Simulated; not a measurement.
Input file:

```
crystal:
  lattice:
    - [3.06, -2.72, 0.0]
    - [3.06, 2.72, 0.0]
    - [0.0, 0.0, 5.8947]
  atoms:
    - { symbol: H, position: [0.925, 0.075, 0.821] }
    - { symbol: H, position: [0.075, 0.925, 0.321] }
    - { symbol: Br, position: [0.75, 0.25, 0.0] }
    - { symbol: Br, position: [0.25, 0.75, 0.5] }
basis:
  ecutwfc: 420
kpoints:
  mp_grid: { grid: [6, 6, 4] }
hamiltonian:
  xc: pbesol
scf:
  occupations: { method: gaussian, width: 0.05 }
output:
  forces: true
  stress: true
  eigenvalues: true
  write_density: true
  write_potential: true
  elf: true
  volumetric_format: npy
```

Run with:

```sh
dft run input.yaml --threads 1 --pin off --max-ram 1228MiB --backend cpu --events-out ev --progress --plain --runs-dir out
```

Below, planes, directions and counts refer to the conventional cell (a = 6.12 Å, b = 5.44 Å, c = 5.89 Å, α = 90.00°, β = 90.00°, γ = 90.00°).

Space group Cmc2₁; changed on purpose from its base cell (strain +0.000 along x and y, +0.050 along z, atoms carried along); not relaxed (largest force 0.8 eV/Å).

Level of theory: DFT PBEsol, scalar-relativistic, plane waves, PAW.

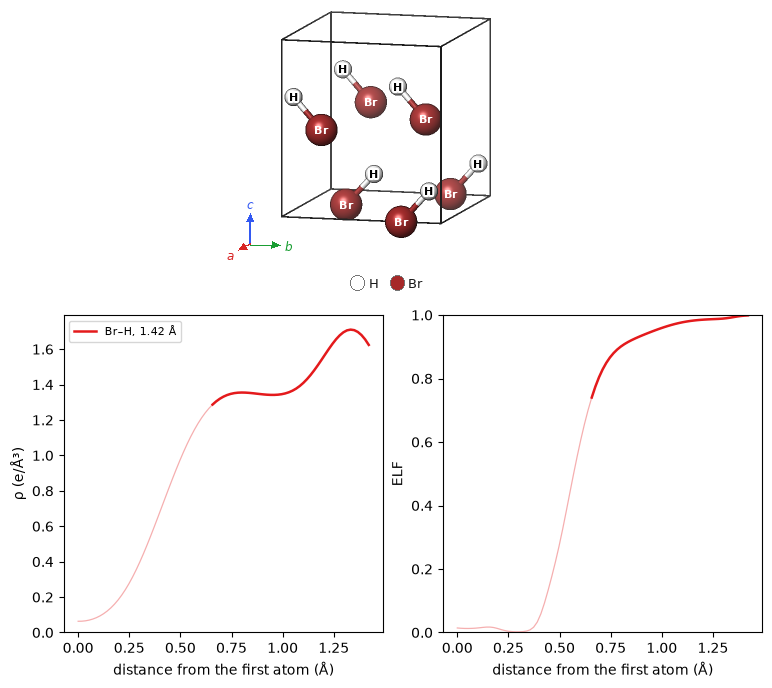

HBr. Valence electron density and ELF along straight lines between neighbouring atoms. Thin, pale parts lie inside the atomic spheres. The structure is drawn too.

Core electrons are frozen (PAW), and the valence fields are smoothed inside the atomic spheres.

Question: What can be read from the curves?

Answer: Br–H (1.42 Å): the density is about 1.3 e/Å³ at the midpoint; the ELF climbs to about 1 towards the hydrogen, as it does in any bond to H (a covalent bond by its length).

The PBEsol single point behind this (4 atoms in its input) took 5.6 s of wall time on one thread (processor not recorded). The program was a development build.
